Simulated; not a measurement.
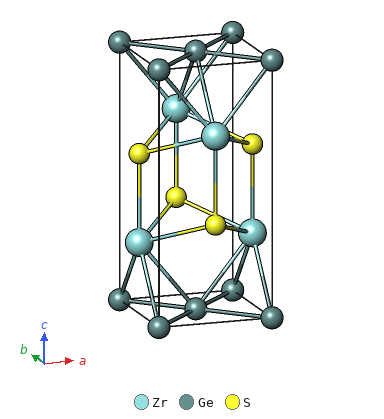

An orthographic ball-and-stick view of the structure, slightly off an axis. The edges of the conventional unit cell are marked. Cell: a = 3.65 Å, b = 3.65 Å, c = 8.09 Å, α = 90.00°, β = 90.00°, γ = 90.00°.

The structure was taken from a structure as deposited in the Crystallography Open Database. Earlier steps of the study may have refined or changed the cell and positions. It was run through an electronic-structure code as a DFT input.

Characterise what is shown.

The material is ZrGeS. Space group P4/nmm (No. 129), lattice primitive tetragonal. Its structure type: PbFCl type. Content of the cell: 2 Zr, 2 Ge, 2 S (Z = 2). The Zr atoms are each bonded to five S and four Ge (about 2.7 to 2.8 Å to S, 2.9 Å to Ge). Each Ge atom is coordinated by four Zr and four Ge (about 2.9 Å to Zr, 2.6 Å to Ge). The S atoms are each bonded to five Zr at about 2.7 to 2.8 Å. Some metal-metal contacts may not be counted. The bonds build a three-dimensional framework.

Setup: DFT PBE, scalar-relativistic, plane waves, PAW; plane-wave cutoff 420 eV, a 10×10×6 grid in reciprocal space, Gaussian smearing of 0.1 eV, no spin polarisation.

What does the calculation say: metal or gapped?

No gap: in this calculation bands cross the Fermi level.

List the Bader charges.

Zr +1.71 e; Ge -0.54 e; S -1.17 e.

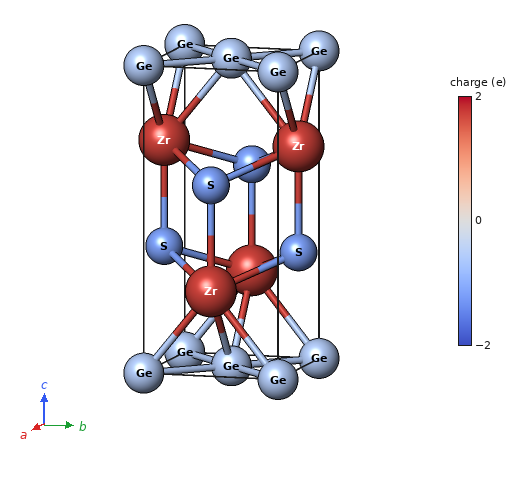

The atoms coloured by those charges. The run's cell of 6 atoms is drawn.

Are forces and stress small enough to call this relaxed?

Yes. All forces vanish to within 0.01 eV/Å. The pressure is 0.0 GPa, close to zero.

Run time: a run of the PBE single point behind this (6 atoms in its input) took 89 s of wall time on one thread of Intel Xeon Platinum 8559C (Emerald Rapids). The command was `dft run input.yaml --threads 1 --pin off --max-ram 2560MiB --backend cpu --events-out ev --progress --plain --runs-dir out`. The host was shared with other jobs. The program was a development build.
